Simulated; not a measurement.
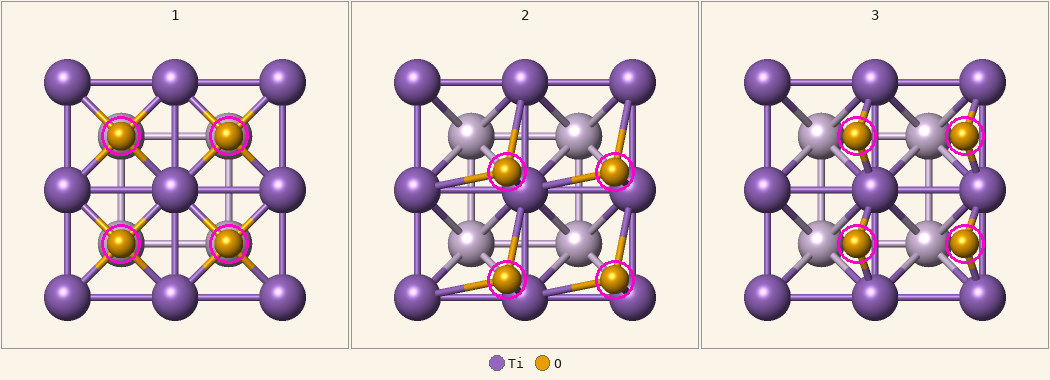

O on a Ti(100) slab cut from the Fm-3m phase, its upper half relaxed before the scan (3 atoms of substrate and one adsorbate in a 1 × 1 cell). O is moved over the surface cell; relaxed at each place: the height of the adsorbate's atoms; substrate rigid; the origin of the map has the adsorbate above Ti3. Places are given modulo a cell vector. The map is drawn in real space over the plane of the surface. Grid: 6 × 6 points; 10 points were computed and 26 follow by symmetry. Energies are in eV, from the lowest grid point. With one adsorbate in each 1 × 1 cell, its nearest image is 2.9 Å away, so neighbouring adsorbates interact. The runs have no spin polarisation; a magnetic state may lie lower. All numbers below come from an electronic-structure code, DFT PBE, scalar-relativistic, plane waves, PAW. Settings: cutoff 420 eV, k-mesh 9×9×1, gaussian smearing 0.1 eV, no spin polarisation.

The numbered pictures are structures from this grid. Rings mark the moved atoms.

> Rank them by energy, lowest first.

1, at a fourfold hollow over a second-layer Ti atom, (3/6, 3/6) of the cell vectors: 0.00 eV; 3, at (5/6, 3/6) of the cell vectors [nearest 2 Ti at 1.81 Å]: 1.46 eV; 2, at (5/6, 1/6) of the cell vectors [nearest 1 Ti at 1.63 Å]: 3.01 eV.

The map, with the structures marked:

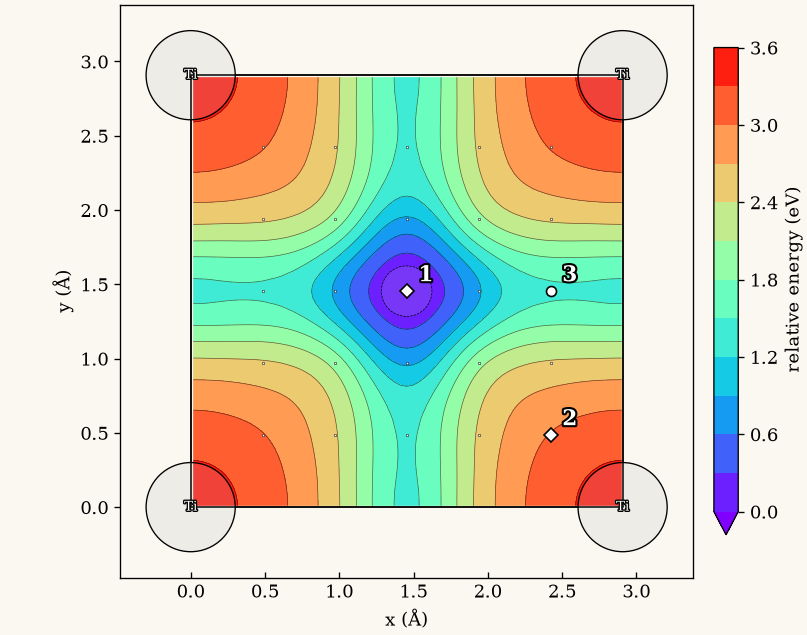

Drawn: filled contours, dots at the grid points, labelled circles for the atoms of the top layer and small ones for the second layer, the outline of one cell of the plane. Between grid points the surface is interpolated.

Timing: the run behind this (4 atoms in its input) took 8.6 min of wall time on one thread of AMD EPYC 7R43 (Zen 3). The command was `dft run input.yaml --threads 1 --pin off --max-ram 3072MiB --backend cpu --events-out ev --progress --plain --runs-dir out`. The host was shared with other jobs. The program was a development build.
